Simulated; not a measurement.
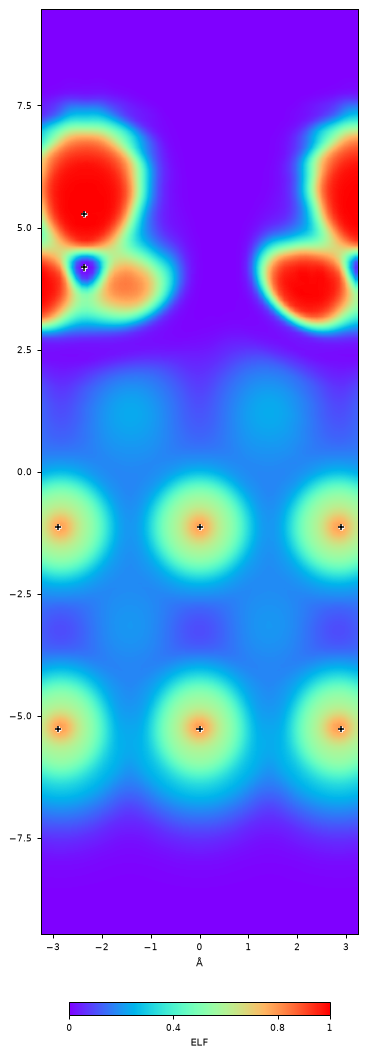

The electron localisation function on a plane through atoms (crosses mark nuclei in the plane).

The calculation used DFT PBE+D3(BJ), scalar-relativistic, plane waves, PAW.

Candidates:
A. PtSe₂ (slab), a = 7.54 Å, b = 7.54 Å, c = 18.56 Å, α = 90.00°, β = 90.00°, γ = 120.00°. 
B. BN, a = 2.51 Å, b = 2.51 Å, c = 9.88 Å, α = 90.00°, β = 90.00°, γ = 120.00°. Space group R3m; a structure from a database of computed crystals, not necessarily the ambient phase.
C. H₄Au₁₆C (slab), a = 5.80 Å, b = 5.80 Å, c = 25.83 Å, α = 90.00°, β = 90.00°, γ = 90.00°. 

Which system is this?

Answer. Candidate C: H₄Au₁₆C on the (010) plane of the calculation cell, a cut from vacuum to vacuum, which holds Au, C and H. C–H (1.10 Å): the ELF climbs to about 1 towards the hydrogen, as it does in any bond to H; an ordinary covalent bond to hydrogen. Au–Au (2.90 Å): the ELF is about 0.25 at the midpoint: no shared electron pair shows on this line.

Wall time of the runs: PBE+D3(BJ) cell relaxation (2 atoms), 17 s on 2 threads; PBE+D3(BJ) relaxation (2 runs, 12 to 21 atoms), 38 s to 3.4 min each on 4 threads. They ran on various AMD EPYC, Arm Neoverse and Intel Xeon processors. Each time covers all that its run computed. The hosts were shared, and the program was a development build.
